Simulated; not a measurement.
Start from this file.

```cif
data_structure
_symmetry_space_group_name_H-M 'P 1'
_symmetry_Int_Tables_number 1
_cell_length_a 3.2663
_cell_length_b 3.2663
_cell_length_c 5.2435
_cell_angle_alpha 90.000
_cell_angle_beta 90.000
_cell_angle_gamma 120.000
_cell_volume 48.45
loop_
_atom_site_label
_atom_site_type_symbol
_atom_site_fract_x
_atom_site_fract_y
_atom_site_fract_z
_atom_site_occupancy
Zn1 Zn 0.00000 0.00000 0.75000 1
Zn2 Zn 0.00000 0.00000 0.25000 1
O1 O 0.33333 0.66667 0.25000 1
O2 O 0.66667 0.33333 0.75000 1
```

### Interpret the file: composition, symmetry and coordination.

The stoichiometry is ZnO. Symmetry: P6_3/mmc (No. 194), primitive hexagonal lattice. The cell holds 4 atoms (2 Zn, 2 O), Z = 2. Each Zn is bonded to three O in a trigonal planar arrangement at 1.89 Å. The O atoms are each bonded to three Zn in a trigonal planar arrangement at 1.89 Å. Some metal-metal contacts may not be counted. The contacts within bonding distance build ZnO layers parallel to (001).

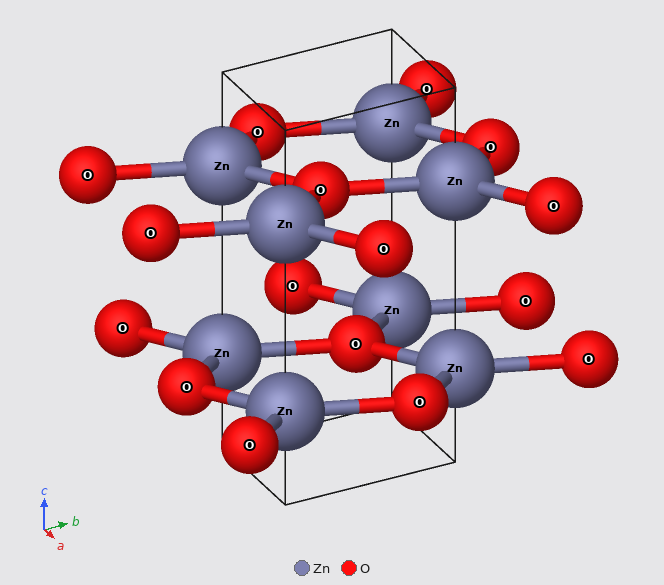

Figure: ball-and-stick view slightly off an axis. Thin lines show the conventional unit cell, with boundary atoms drawn in all their periodic places. Some atoms of the next cells are drawn as well. Colours: zinc blue, oxygen red.

Starting structure: a structure listed in the Materials Project. The cell was then strained or its atoms displaced on purpose. It went into a calculation with the program.

At this level of theory the cell isn't at rest (compressed, at 4 GPa), so its distances can differ from those at equilibrium, the more so the softer the solid.

Cost: the PBE+D3(BJ) single point behind this (4 atoms in its input) took 1.5 s of wall time on one thread of AMD EPYC 9R45 (Zen 5), with a peak memory of 0.4 GiB. The command was `dft run input.yaml --threads 1 --pin off --max-ram 2560MiB --backend cpu --events-out ev --progress --plain --runs-dir out`. The host was shared with other jobs. The program was a development build.
